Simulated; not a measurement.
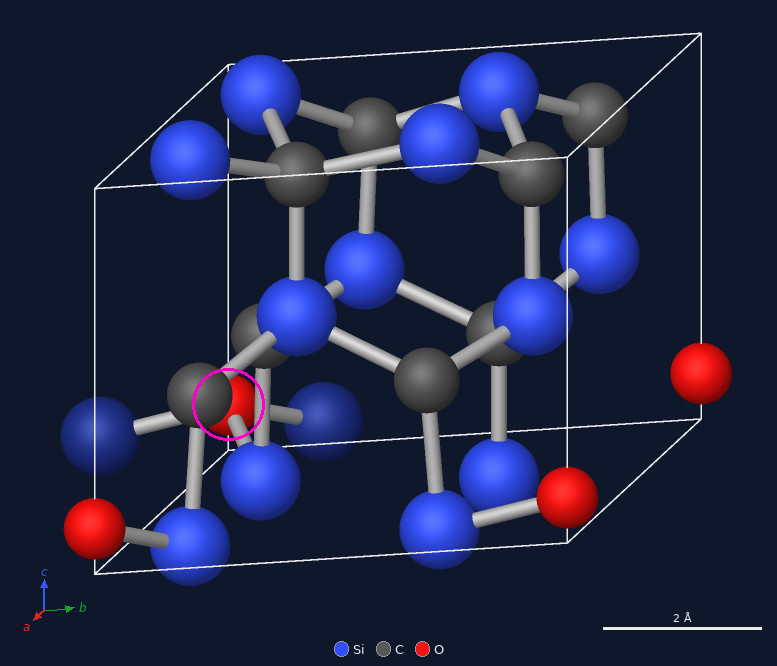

Crystal structure, ball-and-stick style, seen slightly off an axis. The frame is the conventional unit cell; atoms at its boundary are shown with their periodic copies. The neighbours of the ringed atom that lie outside the box are added in fainter colours.

Edges and angles: a = 6.18 Å, b = 6.18 Å, c = 5.07 Å, α = 90.00°, β = 90.00°, γ = 120.00°.

The composition is Si8C8O.

> Space group?

P3m1 (No. 156).

> What is C bonded to?

Four Si in a distorted tetrahedral arrangement at about 1.8 to 2.0 Å.

> Does the bonding give isolated units, chains, sheets or a framework?

The bonds build a three-dimensional framework.

The starting point was a structure listed in the Materials Project, repeated into a supercell with a point defect put in. The atoms were relaxed in a fixed cell with the program, DFT PBE, scalar-relativistic, plane waves, PAW.

Run time: the PBE relaxation behind this (17 atoms in its input) took 3.6 s (wall time) on 4 threads of Arm Neoverse V1, with a peak memory of 0.49 GiB. The host was shared with other jobs. The program was a development build.
